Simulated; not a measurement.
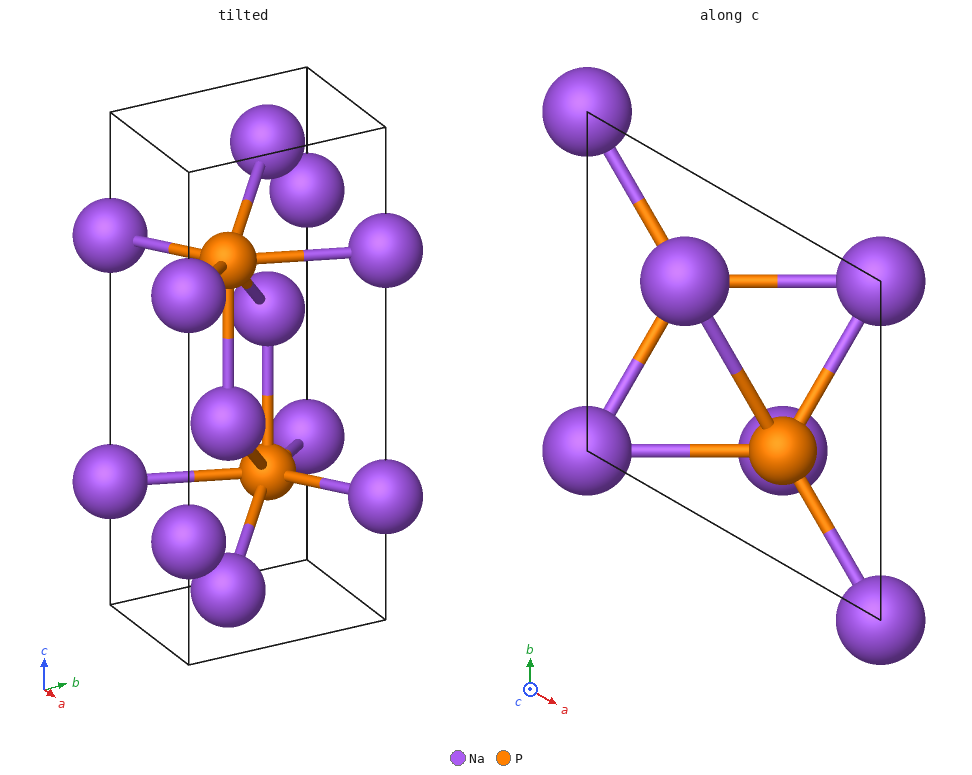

Drawn in the ball-and-stick manner and seen slightly off an axis and along the c axis. The conventional unit cell is outlined; an atom on or near a face, edge or corner is repeated at each equivalent position.

Na3P, space group P6_3/mmc (No. 194), a = 4.929 Å, b = 4.929 Å, c = 8.774 Å, α = 90.00°, β = 90.00°, γ = 120.00°. Its origin is a structure listed in the Materials Project. Earlier steps of the study may have refined or changed the cell and positions. The program was used for an electronic-structure calculation on it.

This one geometry was computed with an electronic-structure code (DFT, plane waves, PAW) at six levels of theory: r2SCANh, r2SCAN, HSE06, LDA, PBE0 and PBE. It was relaxed beforehand with r2SCAN.

**Which level gives the highest pressure at this volume, and what does that say about its equilibrium volume?**

Highest: PBE (0.6 GPa), which points to the largest equilibrium volume. Lowest, with the smallest volume: LDA (-1.5 GPa). Levels within 0.5 GPa of each other can't be told apart.

**How does the band gap change with the level of theory?**

LDA: a gap of 0.37 eV, direct; PBE: a gap of 0.48 eV, direct; r2SCAN: a gap of 0.98 eV, direct; HSE06: a gap of 1.10 eV, direct; r2SCANh: a gap of 1.38 eV, direct; PBE0: a gap of 1.68 eV, direct.

**Collect the results in a table.**

| level | cutoff (eV) | k-mesh of the run's cell | gap (eV) | pressure (GPa) |
| --- | --- | --- | --- | --- |
| r2SCANh | 500 | 6×6×2 | 1.38 | -0.1 |
| r2SCAN | 500 | 6×6×4 | 0.98 | 0.0 |
| HSE06 | 420 | 6×6×2 | 1.10 | 0.0 |
| LDA | 420 | 6×6×4 | 0.37 | -1.5 |
| PBE0 | 420 | 6×6×2 | 1.68 | 0.0 |
| PBE | 420 | 6×6×4 | 0.48 | 0.6 |

Gaps are taken on the k-mesh, the band path or extra points of each run.

Wall-clock times with 8 atoms in the input: LDA single point, 3.5 s on 2 threads; r2SCAN single point, 6.2 s on 2 threads; PBE band structure, 6.5 s on 2 threads; PBE0 single point, 29 s on one NVIDIA H100 GPU, with 2 threads; HSE06 single point, 32 s on one NVIDIA H100 GPU, with 2 threads; r2SCANh single point, 1.7 min on one NVIDIA H100 GPU, with 2 threads. They ran on 2 threads of AMD EPYC 7R13 (Zen 3), plus one NVIDIA H100 GPU for 3 of the runs. This isn't a like-for-like benchmark. The hosts were shared, and the program was a development build.
